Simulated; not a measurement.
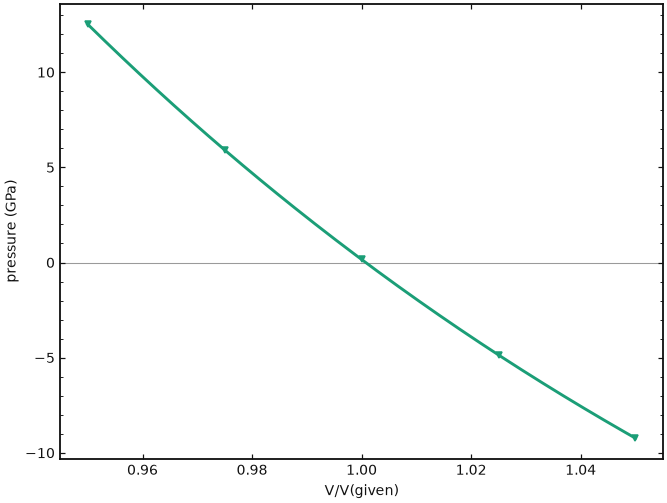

The plot gives the computed pressure against V/V(given).

How it was computed, with an electronic-structure code: periodic Kohn-Sham DFT of a crystal at fixed atoms, scaled to the stated factor times the given cell; pressure positive in compression, energy less spherical unpolarised free atoms. Level: r2SCAN.

Q: For which of these solids was it computed?
A. LaSb, Fm-3m (No. 225), 35.3 Å³/atom
B. CdAg, Pm-3m (No. 221), 18.8 Å³/atom
C. AlRh, Pm-3m (No. 221), 13.2 Å³/atom

A: C, AlRh: pressure from −9.2 GPa to 12.5 GPa. The others give: LaSb, pressure from −2.836 GPa to 3.847 GPa; CdAg, pressure from −4.7 GPa to 5.4 GPa.

For AlRh, limits of the calculation: PAW files made with PBE.

For LaSb, limits of the calculation: PAW files made with PBE; no spin-orbit coupling on heavy atoms.

Timing: 15 timed runs behind this (inputs of 2 atoms) needed 4.7 to 38 s of wall time each (median 13 s), on one thread of Arm Neoverse V1 (where recorded). Some hosts were shared, so the times are rough. The program was a development build.
